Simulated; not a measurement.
## Geometry relaxation, with input and output: HfO$_{2}$ (part 1 of 4)

- system: HfO$_{2}$ (slab, 24 atoms in the cell)
- method: DFT PBE+D3(BJ), scalar-relativistic, plane waves, PAW, no spin polarisation

The structure derives from an entry of the Crystallography Open Database. The input holds or restrains some coordinates. It belongs to a series of runs on one base structure; here: clean slab, lower planes held. Figures and captions count atoms from 1; the log counts them from 0 in places.

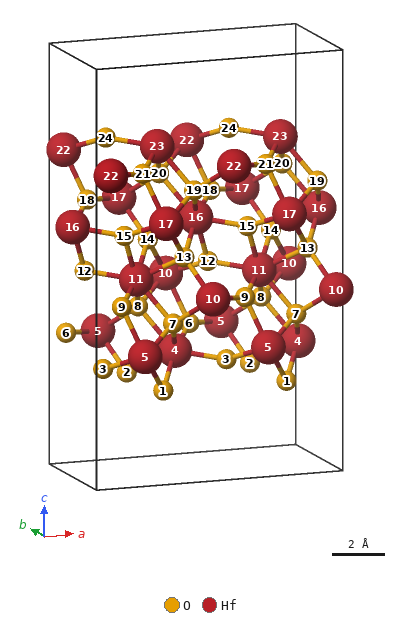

Fig. 1: The input geometry (ball-and-stick view of the 2 × 1 repeat of the cell, with the vacuum cut short, seen slightly off an axis; atoms are numbered from 1 in the order of the input). An atom can appear more than once, as a periodic image.

Results in brief:

```csv
quantity,value
outcome,converged under the restraints of the input
electrons treated,304
free energy,−134885.4084 eV
"work function, top face",4.22 eV
"work function, bottom face",8.13 eV
Fermi energy,2.967 eV
gap on the k-point mesh,none (metallic)
final volume,686.60 Å³
work function (upper face),4.22 eV
"largest force (length of the vector) at the end, held atoms and coordinates included",4.464 eV/Å
hardware,"8 threads of Intel Xeon @ 2.50GHz (Skylake/Cascade Lake), 32 GiB of memory available, shared host"
wall time,1.8 min (CPU time 14 min)
peak memory,2.9 GiB
```

Remarks:

Warnings of the run: the exchange-correlation potential is rough where the density is thin. Spin–orbit coupling is left out, which matters for Hf.

Input file:
```yaml
crystal:
  lattice:
    - [5.126095951, 0.0, 0.0]
    - [0.0, 5.2021810339, 0.0]
    - [0.0, 0.0, 25.7472087125]
  atoms:
    - { symbol: O, position: [0.6347922139, 0.2419181659, 0.3107132928] }
    - { symbol: O, position: [0.5361300045, 0.7580818341, 0.3191816938] }
    - { symbol: O, position: [0.1832406025, 0.3358219387, 0.3470858552] }
    - { symbol: Hf, position: [0.8445046138, 0.5424419743, 0.3572637925] }
    - { symbol: Hf, position: [0.4118787139, 0.0424419743, 0.3742505881] }
    - { symbol: O, position: [0.0731427251, 0.8358219387, 0.3844285253] }
    - { symbol: O, position: [0.7202533231, 0.2580818341, 0.4123326868] }
    - { symbol: O, position: [0.6215911137, 0.7419181659, 0.4208010877] }
    - { symbol: O, position: [0.2687017117, 0.1641780613, 0.4487052492] }
    - { symbol: Hf, position: [0.929965723, 0.9575580257, 0.4588831864] }
    - { symbol: Hf, position: [0.4973398231, 0.4575580257, 0.475869982] }
    - { symbol: O, position: [0.1586038343, 0.6641780613, 0.4860479193] }
    - { symbol: O, position: [0.8057144323, 0.2419181659, 0.5139520807] }
    - { symbol: O, position: [0.7070522229, 0.7580818341, 0.5224204817] }
    - { symbol: O, position: [0.3541628209, 0.3358219387, 0.5503246431] }
    - { symbol: Hf, position: [0.0154268322, 0.5424419743, 0.5605025804] }
    - { symbol: Hf, position: [0.5828009323, 0.0424419743, 0.577489376] }
    - { symbol: O, position: [0.2440649436, 0.8358219387, 0.5876673132] }
    - { symbol: O, position: [0.8911755415, 0.2580818341, 0.6155714747] }
    - { symbol: O, position: [0.7925133322, 0.7419181659, 0.6240398756] }
    - { symbol: O, position: [0.4396239301, 0.1641780613, 0.6519440371] }
    - { symbol: Hf, position: [0.1008879414, 0.9575580257, 0.6621219743] }
    - { symbol: Hf, position: [0.6682620415, 0.4575580257, 0.6791087699] }
    - { symbol: O, position: [0.3295260528, 0.6641780613, 0.6892867072] }
basis:
  ecutwfc: 420
kpoints:
  mp_grid: { grid: [3, 3, 1] }
hamiltonian:
  xc: pbe
  dispersion: d3bj
scf:
  occupations: { method: gaussian, width: 0.05 }
output:
  forces: true
  eigenvalues: true
  write_density: true
  write_potential: true
  elf: true
  volumetric_format: npy
relax:
  adjacent_minimum: "off"
  f_tol: 0.03
  max_steps: 70
  constraints: [{ sites: [0, 1, 2, 3, 4, 5, 6, 7, 8, 9, 10, 11] }]
efield:
  axis: 3
  dipole_correction: true
  ramp_width: 0.04
```

Launched with:
```bash
dft run input.yaml --threads 8 --pin off --max-ram 20480MiB --backend cpu --events-out ev --progress --plain --runs-dir out
```

Output:
```
Engine: dft, x86_64-unknown-linux-gnu
Pseudopotentials: kind: paw
Pseudopotential: O, paw, valence charge 6, recommended cutoff 420 eV (normal), O.paw
Pseudopotential: Hf, paw, valence charge 26, recommended cutoff 420 eV (normal), Hf.paw
Functional definition: PBE
  parameter kappa = 0.804
  parameter beta = 0.06672455060314922
  exchange = pbe_x(kappa = kappa, mu = beta*pi^2/3)
  correlation = pbe_c(beta = beta)
Crystal: 24 atoms, lattice volume = 686.598 Å³
Basis set: ecut = 420 eV, 13447 PW (Γ), exchange–correlation on 72×72×360 points (8 copies of the dense FFT grid, shifted against one another)
Bands: 183, of which v1, the nominal top of the filled ones, is band 152 counted from 1 (151 counted from 0)
Symmetry: 1 space group operations
Space group: P1 (ITA 1), of the structure as read, at distance tolerance 8.8e-5 Å
k-points: 5 of 9 (time reversal used)
Non-local potential: O, projectors of the file, l = 0: 2, l = 1: 2, l = 2: 1
Non-local potential: Hf, projectors of the file, l = 0: 3, l = 1: 2, l = 2: 2, l = 3: 3
PAW form: soft (Blöchl's): semilocal exchange-correlation on the pseudo side does not see the compensation charge
PAW one-centre angular grid: O, 110 points (default); XC on 64 Gauss nodes
PAW one-centre angular grid: Hf, 590 points (default); XC on 64 Gauss nodes
Initial density: superposition of atomic densities (neutral atoms: chi_scale 0, normalization atom), corrected by the library's trained network
Initial wavefunctions: pseudopotential atomic-orbital guess
Functional: x = pbe(κ = 0.804, μ = 0.2195149727645171), c = pbe(β = 0.06672455060314922)
SCF iter   1: F=—  HF=-134884.717397 eV  |F-HF|=—  |Δ(HF+E_count)|=         —  Δρ=8.71e-3  dr2=5.86e0  ethr=1.77e-3  p=0.543 e·Å  D=1.43e-1 V/Å  ΔV_dip=-3.69 eV  dr2_dipole=3.37e0  V_vac-E_F(+/−)=4.59/8.27 eV  ⟨swp⟩=6.4  Hψ=3364  notcnv=0  defer=74
efield: sawtooth ramp at fractional position 0.9800 (placed from the atoms, in the widest stretch of the axis that holds none; the zero of the levels goes with the place), width 0.0400; the density the first Hamiltonian is built on has a dipole p = 0.543 e·Å; the dipole correction subtracts the counter field D = 1.43e-1 V/Å, which shifts the + side's vacuum level by -3.69 eV against the − side's; the planar-averaged density in the ramp window peaks in size at 9.4e-6 e/Å³
preconditioner: auto → LDOS  [insulator: Δε(μ)=0.065 eV  Ē_g=17.209 eV  σ=0.050 eV  W_gap=0.63  n_scr=138 (ndim 8)  ℏωp=24.0 eV  f_vac=0.548  D(μ)=9.10/eV (n_scr^D=40)  ε∞_Penn≈3.0  β→1.0]
SCF iter   2: F=—  HF=-134884.534516 eV  |F-HF|=—  |Δ(HF+E_count)|=   1.83e-1  Δρ=9.79e-3  dr2=2.13e0  ethr=1.77e-3  p=0.573 e·Å  D=1.51e-1 V/Å  ΔV_dip=-3.89 eV  dr2_dipole=9.54e-1  V_vac-E_F(+/−)=4.21/8.10 eV  ⟨swp⟩=2.0  Hψ=1089  notcnv=0  defer=127
SCF iter   3: F=—  HF=-134884.522428 eV  |F-HF|=—  |Δ(HF+E_count)|=   1.21e-2  Δρ=5.15e-3  dr2=3.08e-1  ethr=7.00e-4  p=0.588 e·Å  D=1.55e-1 V/Å  ΔV_dip=-3.99 eV  dr2_dipole=5.41e-3  V_vac-E_F(+/−)=4.14/8.13 eV  ⟨swp⟩=2.0  Hψ=1085  notcnv=0  defer=127
SCF iter   4: F=—  HF=-134884.473818 eV  |F-HF|=—  |Δ(HF+E_count)|=   4.86e-2  Δρ=1.82e-3  dr2=1.39e-1  ethr=1.01e-4  p=0.575 e·Å  D=1.52e-1 V/Å  ΔV_dip=-3.90 eV  dr2_dipole=6.87e-2  V_vac-E_F(+/−)=4.25/8.15 eV  ⟨swp⟩=3.0  Hψ=1500  notcnv=0  defer=127
SCF iter   5: F=—  HF=-134884.471299 eV  |F-HF|=—  |Δ(HF+E_count)|=   2.52e-3  Δρ=1.66e-3  dr2=2.07e-2  ethr=4.57e-5  p=0.581 e·Å  D=1.53e-1 V/Å  ΔV_dip=-3.94 eV  dr2_dipole=1.61e-3  V_vac-E_F(+/−)=4.22/8.16 eV  ⟨swp⟩=2.2  Hψ=1114  notcnv=0  defer=123
SCF iter   6: F=—  HF=-134884.470574 eV  |F-HF|=—  |Δ(HF+E_count)|=   7.26e-4  Δρ=1.29e-3  dr2=1.79e-2  ethr=6.82e-6  p=0.582 e·Å  D=1.53e-1 V/Å  ΔV_dip=-3.95 eV  dr2_dipole=4.09e-3  V_vac-E_F(+/−)=4.22/8.17 eV  ⟨swp⟩=2.0  Hψ=993  notcnv=0  defer=123
SCF iter   7: F=—  HF=-134884.470772 eV  |F-HF|=—  |Δ(HF+E_count)|=   1.98e-4  Δρ=7.78e-4  dr2=5.88e-3  ethr=5.87e-6  p=0.582 e·Å  D=1.53e-1 V/Å  ΔV_dip=-3.95 eV  dr2_dipole=1.09e-4  V_vac-E_F(+/−)=4.23/8.18 eV  ⟨swp⟩=1.6  Hψ=808  notcnv=0  defer=123
SCF iter   8: F=—  HF=-134884.471045 eV  |F-HF|=—  |Δ(HF+E_count)|=   2.73e-4  Δρ=5.07e-4  dr2=2.56e-3  ethr=1.94e-6  p=0.583 e·Å  D=1.54e-1 V/Å  ΔV_dip=-3.95 eV  dr2_dipole=5.94e-5  V_vac-E_F(+/−)=4.23/8.18 eV  ⟨swp⟩=2.0  Hψ=984  notcnv=0  defer=123
SCF iter   9: F=—  HF=-134884.471409 eV  |F-HF|=—  |Δ(HF+E_count)|=   3.64e-4  Δρ=3.79e-4  dr2=1.47e-3  ethr=8.42e-7  p=0.583 e·Å  D=1.54e-1 V/Å  ΔV_dip=-3.95 eV  dr2_dipole=1.73e-4  V_vac-E_F(+/−)=4.23/8.19 eV  ⟨swp⟩=2.0  Hψ=1278  notcnv=0  defer=123
SCF iter  10: F=—  HF=-134884.471432 eV  |F-HF|=—  |Δ(HF+E_count)|=   2.26e-5  Δρ=2.42e-4  dr2=6.09e-4  ethr=4.83e-7  p=0.582 e·Å  D=1.53e-1 V/Å  ΔV_dip=-3.95 eV  dr2_dipole=8.41e-5  V_vac-E_F(+/−)=4.24/8.19 eV  ⟨swp⟩=2.0  Hψ=910  notcnv=0  defer=123
SCF iter  11: F=—  HF=-134884.471481 eV  |F-HF|=—  |Δ(HF+E_count)|=   4.94e-5  Δρ=1.34e-4  dr2=1.70e-4  ethr=2.00e-7  p=0.581 e·Å  D=1.53e-1 V/Å  ΔV_dip=-3.94 eV  dr2_dipole=9.22e-6  V_vac-E_F(+/−)=4.24/8.19 eV  ⟨swp⟩=2.0  Hψ=863  notcnv=0  defer=123
SCF iter  12: F=—  HF=-134884.471544 eV  |F-HF|=—  |Δ(HF+E_count)|=   6.26e-5  Δρ=8.51e-5  dr2=1.89e-4  ethr=5.60e-8  p=0.581 e·Å  D=1.53e-1 V/Å  ΔV_dip=-3.94 eV  dr2_dipole=9.94e-5  V_vac-E_F(+/−)=4.24/8.18 eV  ⟨swp⟩=2.0  Hψ=1331  notcnv=0  defer=123
SCF iter  13: F=-134884.471550 eV  HF=-134884.471545 eV  |F-HF|=5.23e-6  |Δ(HF+E_count)|=   9.35e-7  Δρ=3.25e-5  dr2=9.93e-6  ethr=7.40e-9  p=0.581 e·Å  D=1.53e-1 V/Å  ΔV_dip=-3.94 eV  dr2_dipole=8.67e-8  V_vac-E_F(+/−)=4.24/8.18 eV  ⟨swp⟩=22.8  Hψ=10417  notcnv=0
SCF 1 converged in 13 iterations: F = -134884.471550 eV  dr2 = 9.93e-6
  greatest PAW one-centre occupation: 0.999 electrons in one spin orbital (limit 2), on the Hf atom at site 9 (counted from 0), in its partial waves of l = 0
relax step   1: F+E_penalty+E_count = -134884.47154992 eV  Δ(F+E_penalty+E_count) = +0.000e0 eV  max|allowed force component| = 2.366e0 eV/Å  Δτ_max = 0.0000 Å  (13 SCF iters, dr2 threshold 2.25e-5 eV, accepted)
Initial density: handed on by an earlier stage of this run
Initial wavefunctions: those handed on with the density
iter 1 solved again at ethr=9.82e-4 eV; its pass at ethr=3.10e-3 eV (dr2=2.98e0 eV) is discarded
SCF iter   1: F=—  HF=-134885.476620 eV  |F-HF|=—  |Δ(HF+E_count)|=         —  Δρ=1.09e-2  dr2=2.99e0  ethr=9.82e-4  p=0.581 e·Å  D=1.53e-1 V/Å  ΔV_dip=-3.94 eV  dr2_dipole=1.22e0  V_vac-E_F(+/−)=4.16/8.10 eV  ⟨swp⟩=1.0  Hψ=2976  notcnv=0  defer=103
efield: sawtooth ramp at fractional position 0.9800 (handed on by an earlier solve), width 0.0400; the density the first Hamiltonian is built on has a dipole p = 0.581 e·Å; the dipole correction subtracts the counter field D = 1.53e-1 V/Å, which shifts the + side's vacuum level by -3.94 eV against the − side's; the planar-averaged density in the ramp window peaks in size at 1.1e-6 e/Å³
preconditioner: auto → LDOS  [metal: Δε(μ)=0.043 eV  Ē_g=17.219 eV  σ=0.050 eV  W_gap=0.45  n_scr=138 (ndim 8)  ℏωp=24.0 eV  f_vac=0.552  D(μ)=9.68/eV (n_scr^D=48)  β→1.0]
SCF iter   2: F=—  HF=-134885.362643 eV  |F-HF|=—  |Δ(HF+E_count)|=   1.14e-1  Δρ=9.05e-3  dr2=2.13e0  ethr=9.82e-4  p=0.603 e·Å  D=1.59e-1 V/Å  ΔV_dip=-4.09 eV  dr2_dipole=9.59e-1  V_vac-E_F(+/−)=4.11/8.20 eV  ⟨swp⟩=3.4  Hψ=2393  notcnv=0  defer=121
SCF iter   3: F=—  HF=-134885.299530 eV  |F-HF|=—  |Δ(HF+E_count)|=   6.31e-2  Δρ=4.12e-3  dr2=2.31e-1  ethr=7.01e-4  p=0.588 e·Å  D=1.55e-1 V/Å  ΔV_dip=-3.99 eV  dr2_dipole=3.85e-2  V_vac-E_F(+/−)=4.18/8.17 eV  ⟨swp⟩=2.8  Hψ=1074  notcnv=0  defer=127
SCF iter   4: F=—  HF=-134885.280981 eV  |F-HF|=—  |Δ(HF+E_count)|=   1.85e-2  Δρ=2.60e-3  dr2=1.04e-1  ethr=7.59e-5  p=0.587 e·Å  D=1.55e-1 V/Å  ΔV_dip=-3.98 eV  dr2_dipole=9.81e-3  V_vac-E_F(+/−)=4.18/8.17 eV  ⟨swp⟩=2.4  Hψ=1544  notcnv=0  defer=127
SCF iter   5: F=—  HF=-134885.276141 eV  |F-HF|=—  |Δ(HF+E_count)|=   4.84e-3  Δρ=2.20e-3  dr2=7.33e-2  ethr=3.42e-5  p=0.584 e·Å  D=1.54e-1 V/Å  ΔV_dip=-3.96 eV  dr2_dipole=1.24e-2  V_vac-E_F(+/−)=4.20/8.16 eV  ⟨swp⟩=2.0  Hψ=1381  notcnv=0  defer=127
SCF iter   6: F=—  HF=-134885.270378 eV  |F-HF|=—  |Δ(HF+E_count)|=   5.76e-3  Δρ=1.45e-3  dr2=3.86e-2  ethr=2.41e-5  p=0.579 e·Å  D=1.53e-1 V/Å  ΔV_dip=-3.93 eV  dr2_dipole=7.90e-3  V_vac-E_F(+/−)=4.23/8.16 eV  ⟨swp⟩=2.0  Hψ=1221  notcnv=0  defer=127
SCF iter   7: F=—  HF=-134885.271064 eV  |F-HF|=—  |Δ(HF+E_count)|=   6.87e-4  Δρ=9.99e-4  dr2=1.13e-2  ethr=1.27e-5  p=0.575 e·Å  D=1.52e-1 V/Å  ΔV_dip=-3.90 eV  dr2_dipole=2.99e-5  V_vac-E_F(+/−)=4.25/8.15 eV  ⟨swp⟩=2.6  Hψ=1359  notcnv=0  defer=125
SCF iter   8: F=—  HF=-134885.272387 eV  |F-HF|=—  |Δ(HF+E_count)|=   1.32e-3  Δρ=5.48e-4  dr2=5.25e-3  ethr=3.73e-6  p=0.573 e·Å  D=1.51e-1 V/Å  ΔV_dip=-3.89 eV  dr2_dipole=1.96e-3  V_vac-E_F(+/−)=4.25/8.14 eV  ⟨swp⟩=3.0  Hψ=1412  notcnv=0  defer=125
SCF iter   9: F=—  HF=-134885.272846 eV  |F-HF|=—  |Δ(HF+E_count)|=   4.60e-4  Δρ=3.45e-4  dr2=1.54e-3  ethr=1.73e-6  p=0.574 e·Å  D=1.51e-1 V/Å  ΔV_dip=-3.89 eV  dr2_dipole=1.96e-4  V_vac-E_F(+/−)=4.25/8.14 eV  ⟨swp⟩=2.2  Hψ=1350  notcnv=0  defer=125
SCF iter  10: F=—  HF=-134885.272967 eV  |F-HF|=—  |Δ(HF+E_count)|=   1.20e-4  Δρ=2.06e-4  dr2=5.85e-4  ethr=5.06e-7  p=0.575 e·Å  D=1.51e-1 V/Å  ΔV_dip=-3.90 eV  dr2_dipole=1.63e-4  V_vac-E_F(+/−)=4.25/8.15 eV  ⟨swp⟩=2.4  Hψ=1387  notcnv=0  defer=125
SCF iter  11: F=—  HF=-134885.273087 eV  |F-HF|=—  |Δ(HF+E_count)|=   1.21e-4  Δρ=1.17e-4  dr2=2.00e-4  ethr=1.93e-7  p=0.576 e·Å  D=1.52e-1 V/Å  ΔV_dip=-3.91 eV  dr2_dipole=4.29e-5  V_vac-E_F(+/−)=4.24/8.15 eV  ⟨swp⟩=2.6  Hψ=1360  notcnv=0  defer=125
SCF iter  12: F=-134885.273165 eV  HF=-134885.273168 eV  |F-HF|=3.07e-6  |Δ(HF+E_count)|=   8.07e-5  Δρ=6.24e-5  dr2=4.80e-5  ethr=3.29e-8  p=0.577 e·Å  D=1.52e-1 V/Å  ΔV_dip=-3.91 eV  dr2_dipole=2.93e-6  V_vac-E_F(+/−)=4.24/8.15 eV  ⟨swp⟩=22.4  Hψ=11136  notcnv=0
SCF 2 converged in 12 iterations: F = -134885.273165 eV  dr2 = 4.80e-5
  greatest PAW one-centre occupation: 0.999 electrons in one spin orbital (limit 2), on the Hf atom at site 15 (counted from 0), in its partial waves of l = 0
relax step   2: F+E_penalty+E_count = -134885.27316499 eV  Δ(F+E_penalty+E_count) = -8.016e-1 eV  max|allowed force component| = 7.543e-1 eV/Å  Δτ_max = 0.1943 Å  (12 SCF iters, dr2 threshold 1.00e-4 eV, accepted)
[... from here on the SCF iterations and repeated set-up lines of each step are left out, up to the last step ...]
SCF 3 converged in 12 iterations: F = -134885.377773 eV  dr2 = 8.77e-6
relax step   3: F+E_penalty+E_count = -134885.37777251 eV  Δ(F+E_penalty+E_count) = -1.046e-1 eV  max|allowed force component| = 2.311e-1 eV/Å  Δτ_max = 0.0867 Å  (12 SCF iters, dr2 threshold 3.56e-5 eV, accepted)
SCF 4 converged in 12 iterations: F = -134885.397852 eV  dr2 = 7.78e-7
relax step   4: F+E_penalty+E_count = -134885.39785233 eV  Δ(F+E_penalty+E_count) = -2.008e-2 eV  max|allowed force component| = 1.491e-1 eV/Å  Δτ_max = 0.0489 Å  (12 SCF iters, dr2 threshold 5.01e-6 eV, accepted)
SCF 5 converged in 11 iterations: F = -134885.403571 eV  dr2 = 1.91e-6
relax step   5: F+E_penalty+E_count = -134885.40357139 eV  Δ(F+E_penalty+E_count) = -5.719e-3 eV  max|allowed force component| = 1.324e-1 eV/Å  Δτ_max = 0.0549 Å  (11 SCF iters, dr2 threshold 2.09e-6 eV, accepted)
SCF 6 converged in 10 iterations: F = -134885.407086 eV  dr2 = 6.39e-6
relax step   6: F+E_penalty+E_count = -134885.40708632 eV  Δ(F+E_penalty+E_count) = -3.515e-3 eV  max|allowed force component| = 7.809e-2 eV/Å  Δτ_max = 0.0366 Å  (10 SCF iters, dr2 threshold 7.30e-6 eV, accepted)
SCF 7 converged in 9 iterations: F = -134885.408443 eV  dr2 = 1.88e-6
relax step   7: F+E_penalty+E_count = -134885.40844292 eV  Δ(F+E_penalty+E_count) = -1.357e-3 eV  max|allowed force component| = 1.611e-2 eV/Å  Δτ_max = 0.0159 Å  (9 SCF iters, dr2 threshold 2.12e-6 eV, accepted)
iter 1 solved again at ethr=6.11e-10 eV; its pass at ethr=3.10e-3 eV (dr2=1.86e-6 eV) is discarded
SCF iter   1: F=—  HF=-134885.408472 eV  |F-HF|=—  |Δ(HF+E_count)|=         —  Δρ=1.29e-5  dr2=1.86e-6  ethr=6.11e-10  p=0.576 e·Å  D=1.52e-1 V/Å  ΔV_dip=-3.91 eV  dr2_dipole=3.98e-8  V_vac-E_F(+/−)=4.22/8.13 eV  ⟨swp⟩=1.0  Hψ=2150  notcnv=0
efield: sawtooth ramp at fractional position 0.9800 (handed on by an earlier solve), width 0.0400; the density the first Hamiltonian is built on has a dipole p = 0.576 e·Å; the dipole correction subtracts the counter field D = 1.52e-1 V/Å, which shifts the + side's vacuum level by -3.91 eV against the − side's; the planar-averaged density in the ramp window peaks in size at 2.4e-6 e/Å³
preconditioner: auto → LDOS  [metal: Δε(μ)=0.035 eV  Ē_g=17.258 eV  σ=0.050 eV  W_gap=0.37  n_scr=138 (ndim 8)  ℏωp=24.0 eV  f_vac=0.552  D(μ)=14.06/eV (n_scr^D=94)  β→1.0]
SCF iter   2: F=—  HF=-134885.408444 eV  |F-HF|=—  |Δ(HF+E_count)|=   2.79e-5  Δρ=2.26e-5  dr2=3.79e-6  ethr=6.11e-10  p=0.576 e·Å  D=1.52e-1 V/Å  ΔV_dip=-3.91 eV  dr2_dipole=7.74e-8  V_vac-E_F(+/−)=4.22/8.13 eV  ⟨swp⟩=2.0  Hψ=1446  notcnv=0
SCF iter   3: F=—  HF=-134885.408444 eV  |F-HF|=—  |Δ(HF+E_count)|=   6.30e-7  Δρ=7.56e-6  dr2=7.81e-7  ethr=6.11e-10  p=0.576 e·Å  D=1.52e-1 V/Å  ΔV_dip=-3.91 eV  dr2_dipole=2.12e-8  V_vac-E_F(+/−)=4.22/8.13 eV  ⟨swp⟩=2.0  Hψ=1380  notcnv=0
SCF iter   4: F=—  HF=-134885.408444 eV  |F-HF|=—  |Δ(HF+E_count)|=   2.11e-7  Δρ=9.29e-6  dr2=8.06e-7  ethr=2.57e-10  p=0.576 e·Å  D=1.52e-1 V/Å  ΔV_dip=-3.91 eV  dr2_dipole=1.07e-9  V_vac-E_F(+/−)=4.22/8.13 eV  ⟨swp⟩=2.0  Hψ=1437  notcnv=0
SCF iter   5: F=—  HF=-134885.408444 eV  |F-HF|=—  |Δ(HF+E_count)|=   2.38e-8  Δρ=3.40e-6  dr2=1.30e-7  ethr=2.57e-10  p=0.576 e·Å  D=1.52e-1 V/Å  ΔV_dip=-3.91 eV  dr2_dipole=1.19e-10  V_vac-E_F(+/−)=4.22/8.13 eV  ⟨swp⟩=3.0  Hψ=1369  notcnv=0
SCF iter   6: F=-134885.408444 eV  HF=-134885.408444 eV  |F-HF|=2.55e-8  |Δ(HF+E_count)|=   3.22e-8  Δρ=2.81e-6  dr2=7.41e-8  ethr=3.29e-11  p=0.576 e·Å  D=1.52e-1 V/Å  ΔV_dip=-3.91 eV  dr2_dipole=4.57e-10  V_vac-E_F(+/−)=4.22/8.13 eV  ⟨swp⟩=12.2  Hψ=7898  notcnv=0
SCF 8 converged in 6 iterations: F = -134885.408444 eV  dr2 = 7.41e-8
relax step   8: F+E_penalty+E_count = -134885.40844398 eV  Δ(F+E_penalty+E_count) = -1.057e-6 eV  max|allowed force component| = 1.659e-2 eV/Å  Δτ_max = 0.0000 Å  (6 SCF iters, accepted)
```

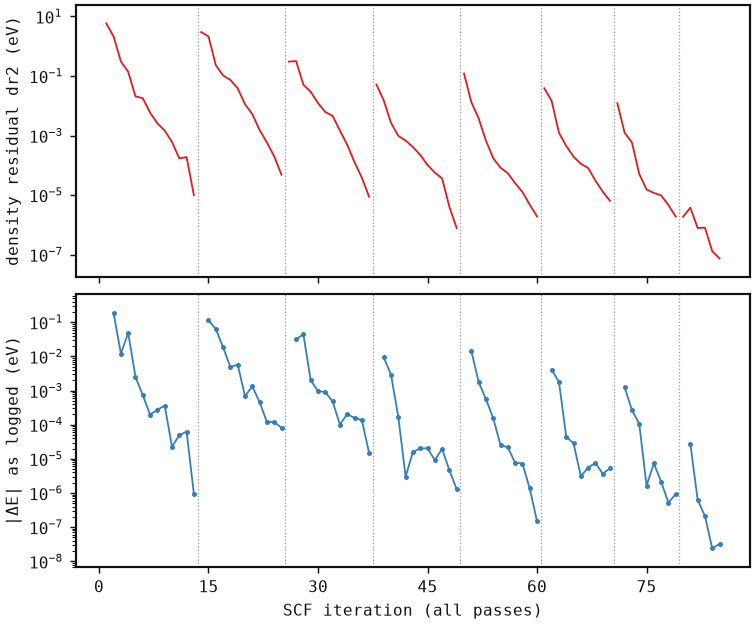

Fig. 2: Convergence of the self-consistent field: density residual dr2 and size of the energy change against the SCF iteration. The dotted lines part the SCF passes of the relaxation: geometry steps, rejected trials and re-solves on a re-selected basis. The 8 passes take 6 to 13 iterations each, 85 in all.
